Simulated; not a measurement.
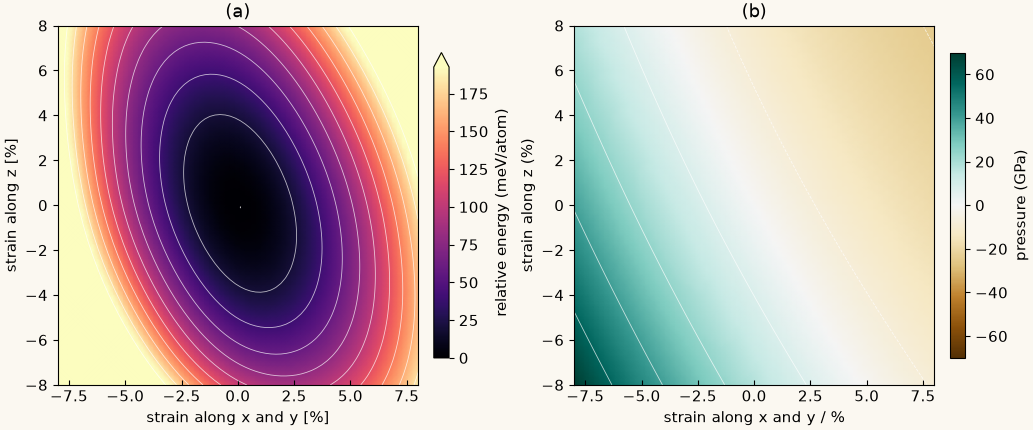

Ti₂AlC (P6_3/mmc, No. 194; 8 atoms in the cell). 
- The cell is strained homogeneously, by one strain along x and y and another along z, with fractional coordinates fixed (x along [1 0 0], z along [0 0 1] of the conventional cell).
- Coordinates scanned: (1) strain along x and y; (2) strain along z.
- Grid: 5 × 5 points.
- Points are written as (first, second).
- Energies are in meV/atom, from the lowest grid point.
- Level of theory: DFT PBEsol, scalar-relativistic, plane waves, PAW. Settings: cutoff 420 eV, k-mesh 18×18×4 in the order of the run's cell vectors, gaussian smearing 0.15 eV, no spin polarisation.

Panel (a) is the energy; panel (b) is the computed pressure, in GPa.

Drawn: a smooth colour map with a few white contour lines, one colour for all values above the top of the scale. Between grid points the surface is interpolated.

How does the pressure vary over the map, and what is it at the lowest grid point?

It runs from −25 GPa at (8 %, 8 %) to 70 GPa at (−8 %, −8 %). At the lowest grid point, (0 %, 0 %), it is 0 GPa.
